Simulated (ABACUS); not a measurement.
Run report: Se, geometry relaxation (part 2 of 2)

The same run, continued: Se (3 atoms in the cell); Kohn-Sham DFT of a periodic cell, PBEsol, SG15 ONCV 1.2 PBE, no spin polarisation (ABACUS 3.10.1); cutoff 1183.69 eV, 6×6×5 k-mesh, fermi-dirac of 0.05 eV. The structure derives from an entry of the Crystallography Open Database.

Geometry of the input (Å; fractional positions):
```
4.3662  0.0000  0.0000
-2.1831  3.7812  0.0000
0.0000  0.0000  4.9536
Se 0.7746  0.7746  0.0000
Se 0.2254  0.0000  0.3333
Se -0.0000  0.2254  0.6667
```

## Output, continued
```
----------------------------------------------------------
 E_KohnSham     -56.5996982720       -770.0784015795
 E_Harris       -56.5977634374       -770.0520768048
 E_Fermi        0.4877676054         6.6364187331
----------------------------------------------------------

 PW ALGORITHM --------------- ION=   1  ELEC=   5--------------------------------

 Density error is 9.85108754984e-08
                          Error Threshold = 8.69874208657e-09
----------------------------------------------------------
     Energy           Rydberg                 eV
----------------------------------------------------------
 E_KohnSham     -56.5996984772       -770.0784043718
 E_Harris       -56.5999773300       -770.0821983583
 E_Fermi        0.4878595964         6.6376703352
----------------------------------------------------------

 PW ALGORITHM --------------- ION=   1  ELEC=   6--------------------------------

 Density error is 1.7248994682e-09
                          Error Threshold = 5.47282641658e-10
----------------------------------------------------------
     Energy           Rydberg                 eV
----------------------------------------------------------
 E_KohnSham     -56.5996984912       -770.0784045623
 E_KS(sigma->0) -56.5996978314       -770.0783955853
 E_Harris       -56.5996441810       -770.0776656342
 E_band         -0.3391665376        -4.6145974826
 E_one_elec     5.7547683791         78.2976406263
 E_Hartree      4.8608211065         66.1348640068
 E_xc           -12.1197610161       -164.8978082172
 E_Ewald        -55.0955256411       -749.6130830243
 E_entropy(-TS) -0.0000013196        -0.0000179538
 E_descf        0.0000000000         0.0000000000
 E_exx          0.0000000000         0.0000000000
 E_Fermi        0.4878540022         6.6375942214
----------------------------------------------------------

 charge density convergence is achieved
 final etot is -770.07840456 eV
 EFERMI = 6.6375942214 eV

 STATE ENERGY(eV) AND OCCUPATIONS    NSPIN == 1
 1/7 kpoint (Cartesian) = 0.0000 0.0000 0.0000 (6749 pws)
       1       -9.73034      0.0111111
       2       -5.69435      0.0111111
       3       -5.69435      0.0111111
       4        2.62138      0.0111111
       5        2.87352      0.0111111
       6        2.87352      0.0111111
       7        4.36344      0.0111111
       8        4.36344      0.0111111
       9        5.64381      0.0111111
      10        7.61648    3.49366e-11
      11        7.61648    3.49366e-11
      12        8.23919    1.36286e-16
      13        12.4704    2.41511e-53

 2/7 kpoint (Cartesian) = -0.041379 0.023890 0.0000 (6721 pws)
       1       -9.53511      0.0666667
       2       -5.78329      0.0666667
       3       -5.64625      0.0666667
       4        1.52646      0.0666667
       5        2.21028      0.0666667
       6        2.69130      0.0666667
       7        4.66524      0.0666667
       8        5.10807      0.0666667
       9        5.49358      0.0666667
      10        7.43066    8.61792e-09
      11        7.58087    4.27261e-10
      12        8.24810    6.84270e-16
      13        11.9585    4.04449e-48

 3/7 kpoint (Cartesian) = -0.082757 0.047780 0.0000 (6692 pws)
       1       -9.04344      0.0666667
       2       -6.13636      0.0666667
       3       -5.54093      0.0666667
       4       0.742877      0.0666667
       5        1.49745      0.0666667
       6        2.26137      0.0666667
       7        3.67648      0.0666667
       8        4.91805      0.0666667
       9        5.34144      0.0666667
      10        7.56502    5.86686e-10
      11        7.77003    9.71993e-12
      12        9.49773    9.57443e-27
      13        10.8030    4.40419e-38

 4/7 kpoint (Cartesian) = 0.12414 0.21501 0.0000 (6712 pws)
       1       -8.69891      0.0333333
       2       -6.45369      0.0333333
       3       -5.48375      0.0333333
       4       0.691661      0.0333333
       5        1.22751      0.0333333
       6        2.35276      0.0333333
       7        2.51807      0.0333333
       8        4.83729      0.0333333
       9        5.28652      0.0333333
      10        7.55376    3.67437e-10
      11        7.76330    5.56094e-12
      12        10.3439    2.13820e-34
      13        10.4932    1.08076e-35

 5/7 kpoint (Cartesian) = -0.041379 0.071670 0.0000 (6717 pws)
       1       -9.18668      0.0666667
       2       -5.94923      0.0666667
       3       -5.64145      0.0666667
       4       0.992045      0.0666667
       5        1.30629      0.0666667
       6        2.76448      0.0666667
       7        4.20900      0.0666667
       8        4.70825      0.0666667
       9        4.82205      0.0666667
      10        8.12769    7.60529e-15
      11        8.14867    4.99889e-15
      12        8.69125    9.68488e-20
      13        11.6802    1.05733e-45

 6/7 kpoint (Cartesian) = 0.12414 0.16723 0.0000 (6696 pws)
       1       -8.71943       0.133333
       2       -6.26674       0.133333
       3       -5.67540       0.133333
       4       0.804959       0.133333
       5        1.10377       0.133333
       6        2.46004       0.133333
       7        3.06789       0.133333
       8        4.12513       0.133333
       9        4.39143       0.133333
      10        8.36338    1.36456e-16
      11        8.79718    2.32796e-20
      12        9.97240    1.44275e-30
      13        11.2481    1.19935e-41

[... levels at 1 further k points ...]

------------------------------------------------------------------------------------------
 TOTAL-FORCE (eV/Angstrom)
------------------------------------------------------------------------------------------
                       Se1         0.0010831544         0.0018760784         0.0000000000
                       Se2        -0.0021663088         0.0000000000         0.0000000000
                       Se3         0.0010831544        -0.0018760784         0.0000000000
------------------------------------------------------------------------------------------

----------------------------------------------------------------
 TOTAL-STRESS (KBAR)
----------------------------------------------------------------
        -0.1574529558        -0.0000000000         0.0000000000
        -0.0000000000        -0.1574529558         0.0000000000
        -0.0000000000         0.0000000000        -0.3076220300
----------------------------------------------------------------
 TOTAL-PRESSURE: -0.207509 KBAR

 --------------------------------------------
 !FINAL_ETOT_IS -770.0784045622624490 eV
 --------------------------------------------
```

## File opt.log
```
      Step          Energy          fmax
BFGS:    0     -769.978692        0.527294
BFGS:    1     -769.991181        0.373267
BFGS:    2     -770.004909        0.223561
BFGS:    3     -770.007143        0.256015
BFGS:    4     -770.017672        0.341878
BFGS:    5     -770.036999        0.385350
BFGS:    6     -770.059172        0.272367
BFGS:    7     -770.064490        0.223411
BFGS:    8     -770.073083        0.199983
BFGS:    9     -770.073786        0.173209
BFGS:   10     -770.074492        0.142239
BFGS:   11     -770.077664        0.050934
BFGS:   12     -770.078294        0.023718
BFGS:   13     -770.078405        0.004639
```

## Standard output
```
ABACUS v3.10.1

               Atomic-orbital Based Ab-initio Computation at UStc

 dft_functional readin is: pbesol
 dft_functional in pseudopot file is: PBE
 Please make sure this is what you need
 UNIFORM GRID DIM        : 45 * 45 * 60
 UNIFORM GRID DIM(BIG)   : 45 * 45 * 60
 ---------------------------------------------------------
 Self-consistent calculations for electrons
 ---------------------------------------------------------
 SPIN    KPOINTS         PROCESSORS  THREADS
 1       27              4           4
 ---------------------------------------------------------
 Use plane wave basis
 ---------------------------------------------------------
 ELEMENT NATOM       XC
 Se      3
 ---------------------------------------------------------
 Initial plane wave basis and FFT box
 ---------------------------------------------------------
 -------------------------------------------
 SELF-CONSISTENT :
 -------------------------------------------
 START CHARGE      : atomic
 ITER       ETOT/eV          EDIFF/eV         DRHO
 DA1     -7.70064573e+02   0.00000000e+00   2.2122e-02
 DA2     -7.70077191e+02  -1.26182769e-02   1.4409e-03
 DA3     -7.70078308e+02  -1.11625498e-03   1.8178e-05
 DA4     -7.70078402e+02  -9.40142466e-05   1.5658e-06
 DA5     -7.70078404e+02  -2.79222946e-06   9.8511e-08
 DA6     -7.70078405e+02  -1.90499896e-07   1.7249e-09
----------------------------------------------------------------
 TOTAL-STRESS (KBAR)
----------------------------------------------------------------
        -0.1574529558        -0.0000000000         0.0000000000
        -0.0000000000        -0.1574529558         0.0000000000
        -0.0000000000         0.0000000000        -0.3076220300
----------------------------------------------------------------
 TOTAL-PRESSURE: -0.207509 KBAR
```

## Trajectory as extended XYZ (Å, eV, eV/Å), 14 frames, from step=0 to step=13
```
3
Lattice="4.3662 0.0000 0.0000 -2.1831 3.7812 0.0000 0.0000 0.0000 4.9536" Properties=species:S:1:pos:R:3:forces:R:3 step=0 energy=-769.97869 pressure_GPa=1.17
Se    1.6910    2.9289    0.0000   -0.2636  -0.4567   0.0000
Se    0.9841    0.0000    1.6512    0.5273   0.0000   0.0000
Se   -0.4921    0.8523    3.3024   -0.2636   0.4567   0.0000
3
Lattice="4.3679 0.0000 0.0000 -2.1839 3.7827 0.0000 0.0000 0.0000 4.9639" Properties=species:S:1:pos:R:3:forces:R:3 step=1 energy=-769.99118 pressure_GPa=0.50
Se    1.6879    2.9235    0.0000   -0.1866  -0.3231   0.0000
Se    0.9921    0.0000    1.6546    0.3731   0.0000   0.0000
Se   -0.4960    0.8591    3.3093   -0.1866   0.3231   0.0000
3
Lattice="4.3669 0.0000 0.0000 -2.1834 3.7818 -0.0000 -0.0000 -0.0000 4.9874" Properties=species:S:1:pos:R:3:forces:R:3 step=2 energy=-770.00491 pressure_GPa=-0.87
Se    1.6785    2.9073    0.0000   -0.0312  -0.0540   0.0000
Se    1.0098    0.0000    1.6625    0.0623   0.0000   0.0000
Se   -0.5049    0.8745    3.3249   -0.0312   0.0540   0.0000
3
Lattice="4.3614 0.0000 -0.0000 -2.1807 3.7771 -0.0000 -0.0000 -0.0000 4.9922" Properties=species:S:1:pos:R:3:forces:R:3 step=3 energy=-770.00714 pressure_GPa=-1.08
Se    1.6741    2.8996    0.0000   -0.0061  -0.0105   0.0000
Se    1.0132    0.0000    1.6641    0.0122   0.0000   0.0000
Se   -0.5066    0.8775    3.3281   -0.0061   0.0105   0.0000
3
Lattice="4.3239 0.0000 -0.0000 -2.1620 3.7446 -0.0000 -0.0000 -0.0000 5.0104" Properties=species:S:1:pos:R:3:forces:R:3 step=4 energy=-770.01767 pressure_GPa=-1.67
Se    1.6494    2.8568    0.0000    0.0657   0.1138   0.0000
Se    1.0252    0.0000    1.6701   -0.1314   0.0000   0.0000
Se   -0.5126    0.8878    3.3403    0.0657  -0.1138   0.0000
3
Lattice="4.2365 0.0000 -0.0000 -2.1183 3.6689 -0.0000 0.0000 -0.0000 5.0395" Properties=species:S:1:pos:R:3:forces:R:3 step=5 energy=-770.03700 pressure_GPa=-2.06
Se    1.5976    2.7671    0.0000    0.1278   0.2214   0.0000
Se    1.0413    0.0000    1.6798   -0.2556   0.0000   0.0000
Se   -0.5207    0.9018    3.3597    0.1278  -0.2214   0.0000
3
Lattice="4.0620 0.0000 -0.0000 -2.0310 3.5178 -0.0000 0.0000 -0.0000 5.0869" Properties=species:S:1:pos:R:3:forces:R:3 step=6 energy=-770.05917 pressure_GPa=-1.21
Se    1.5005    2.5989    0.0000    0.1464   0.2535   0.0000
Se    1.0610    0.0000    1.6956   -0.2928   0.0000   0.0000
Se   -0.5305    0.9189    3.3913    0.1464  -0.2535   0.0000
3
Lattice="4.0650 0.0000 -0.0000 -2.0325 3.5204 -0.0000 0.0000 -0.0000 5.0806" Properties=species:S:1:pos:R:3:forces:R:3 step=7 energy=-770.06449 pressure_GPa=-0.90
Se    1.5053    2.6073    0.0000    0.1200   0.2078   0.0000
Se    1.0544    0.0000    1.6935   -0.2400   0.0000   0.0000
Se   -0.5272    0.9131    3.3871    0.1200  -0.2078   0.0000
3
Lattice="4.0706 0.0000 -0.0000 -2.0353 3.5253 -0.0000 0.0000 -0.0000 5.0613" Properties=species:S:1:pos:R:3:forces:R:3 step=8 energy=-770.07308 pressure_GPa=0.50
Se    1.5215    2.6353    0.0000   -0.0060  -0.0104   0.0000
Se    1.0276    0.0000    1.6871    0.0120   0.0000   0.0000
Se   -0.5138    0.8899    3.3742   -0.0060   0.0104   0.0000
3
Lattice="4.0534 0.0000 -0.0000 -2.0267 3.5103 -0.0000 0.0000 -0.0000 5.0722" Properties=species:S:1:pos:R:3:forces:R:3 step=9 energy=-770.07379 pressure_GPa=0.41
Se    1.5107    2.6166    0.0000    0.0149   0.0259   0.0000
Se    1.0320    0.0000    1.6907   -0.0299   0.0000   0.0000
Se   -0.5160    0.8937    3.3814    0.0149  -0.0259   0.0000
3
Lattice="4.0521 0.0000 -0.0000 -2.0260 3.5092 -0.0000 0.0000 -0.0000 5.0803" Properties=species:S:1:pos:R:3:forces:R:3 step=10 energy=-770.07449 pressure_GPa=0.28
Se    1.5100    2.6153    0.0000    0.0212   0.0367   0.0000
Se    1.0322    0.0000    1.6934   -0.0424   0.0000   0.0000
Se   -0.5161    0.8939    3.3869    0.0212  -0.0367   0.0000
3
Lattice="4.0330 0.0000 -0.0000 -2.0165 3.4926 -0.0000 0.0000 -0.0000 5.1385" Properties=species:S:1:pos:R:3:forces:R:3 step=11 energy=-770.07766 pressure_GPa=-0.14
Se    1.5032    2.6036    0.0000    0.0276   0.0478   0.0000
Se    1.0265    0.0000    1.7128   -0.0551   0.0000   0.0000
Se   -0.5133    0.8890    3.4257    0.0276  -0.0478   0.0000
3
Lattice="4.0284 0.0000 -0.0000 -2.0142 3.4887 -0.0000 0.0000 -0.0000 5.1563" Properties=species:S:1:pos:R:3:forces:R:3 step=12 energy=-770.07829 pressure_GPa=-0.12
Se    1.5037    2.6045    0.0000    0.0129   0.0223   0.0000
Se    1.0210    0.0000    1.7188   -0.0257   0.0000   0.0000
Se   -0.5105    0.8842    3.4376    0.0129  -0.0223   0.0000
3
Lattice="4.0278 0.0000 -0.0000 -2.0139 3.4882 -0.0000 0.0000 -0.0000 5.1584" Properties=species:S:1:pos:R:3:forces:R:3 step=13 energy=-770.07840 pressure_GPa=-0.02
Se    1.5048    2.6065    0.0000    0.0011   0.0019   0.0000
Se    1.0181    0.0000    1.7195   -0.0022   0.0000   0.0000
Se   -0.5091    0.8817    3.4390    0.0011  -0.0019   0.0000
```

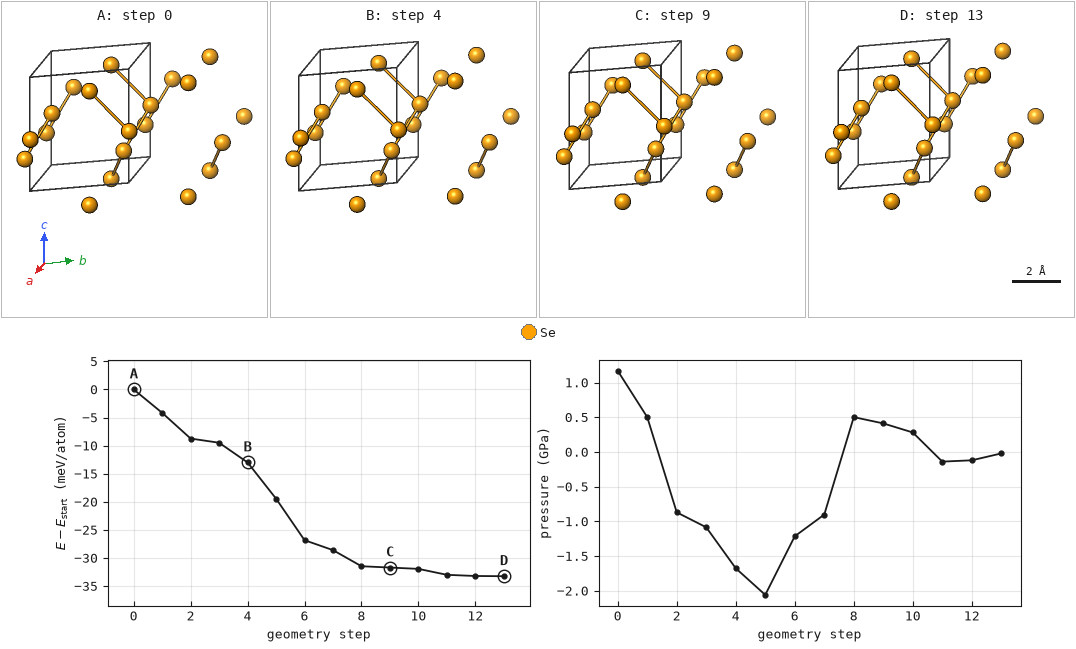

Fig. 1: Frames of the relaxation (ball-and-stick view of the cell of the calculation, repeated 2 × 2 × 1, seen slightly off an axis) above the curves, on which the letters mark them (steps are counted from 0).

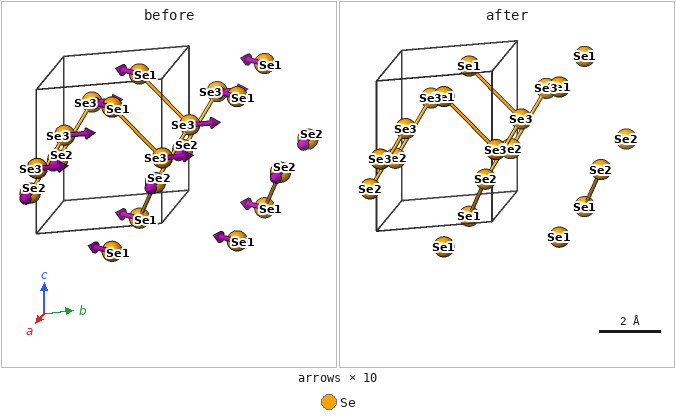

Fig. 2: Before (left) and after (right) the relaxation, at one scale (ball-and-stick view of the cell of the calculation, repeated 2 × 2 × 1, seen slightly off an axis). The pink arrows give the displacements (without the part carried along by the change of the cell), magnified 10 times. After 13 geometry steps the energy has fallen by 33.2 meV per atom. Largest force component: 0.53 eV/Å at the start, 0.0022 eV/Å at the end. The pressure goes from 1.17 to −0.02 GPa. The largest moves relative to the cell, 0.11 Å, are those of Se1, Se2 and Se3. The volume changes by −11.4 %, with a = b 4.366 → 4.028 Å (−7.7 %), c 4.954 → 5.158 Å (+4.1 %). Among the contacts that change: Se1–Se2 2.373 → 2.463 Å. The space group stays P3_121 (No. 152). (Atoms are counted from 1 in the order of the input.)

## Summary

```tsv
quantity	value
outcome	converged
space group (tolerance 0.01 Å)	P3₁21 (152)
electrons treated	18
free energy	−770.0784 eV
Fermi energy	6.638 eV
gap on the k-point mesh	0.83 eV
pressure	−0.02 GPa
final volume	72.48 Å³
largest force (length of the vector) at the end	0.002 eV/Å
final cell	a = 4.028 Å, b = 4.028 Å, c = 5.158 Å, α = 90.00°, β = 90.00°, γ = 120.00°
```

Hardware used: 4 MPI ranks of AMD EPYC 7R43 (Zen 3). The host was shared with other jobs.
